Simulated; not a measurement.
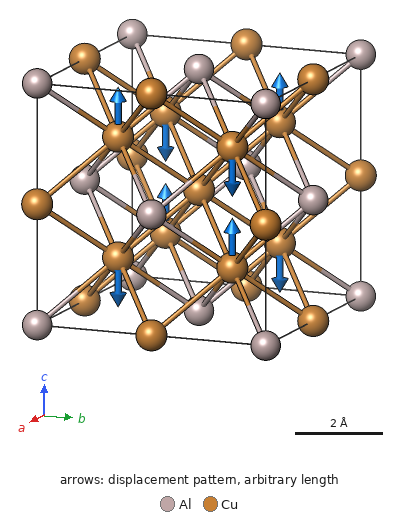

Phonons of a crystal of AlCu3 at 1.02 times its rest volume, space group Fm-3m (No. 225), at the zone centre. The optical levels lie at 158 (×3), 191 (×3), 294 (×3) cm⁻¹. One mode is drawn. The blue arrows are the displacements of the atoms (eigenvector over the root of the mass), of arbitrary overall length and sign. Style: ball-and-stick. Shown: the conventional cell (4 times the calculation's cell), slightly off an axis. Lengths and directions refer to the drawn axes.

Level of theory: DFT LDA, scalar-relativistic, plane waves, PAW. Settings: plane-wave cutoff 420 eV; k-point mesh 12 × 12 × 12; occupations fermi dirac; smearing width 0.15 eV; no spin polarisation.

The frequencies depend somewhat on the k-mesh and the smearing.

**Which of these frequencies is the drawn mode's?**

The level at 158 cm⁻¹. This is the T₂g mode (triply degenerate; one member of the set is drawn), the lowest optical level, Raman-active by symmetry. The Al and Cu (4b) atoms stay at rest; atoms of one kind move against one another, with no net shift of their sublattice.

Timing: the LDA phonon run behind this took 6.5 min of wall time on 2 threads of virtual AMD Turin (Zen 5), with a peak memory of 2.3 GiB. Command: `dft run input.yaml --threads 2 --pin off --max-ram 6144MiB --backend cpu --events-out ev --progress --plain --runs-dir out`. The host was shared, so the time is rough. The program was a development build.
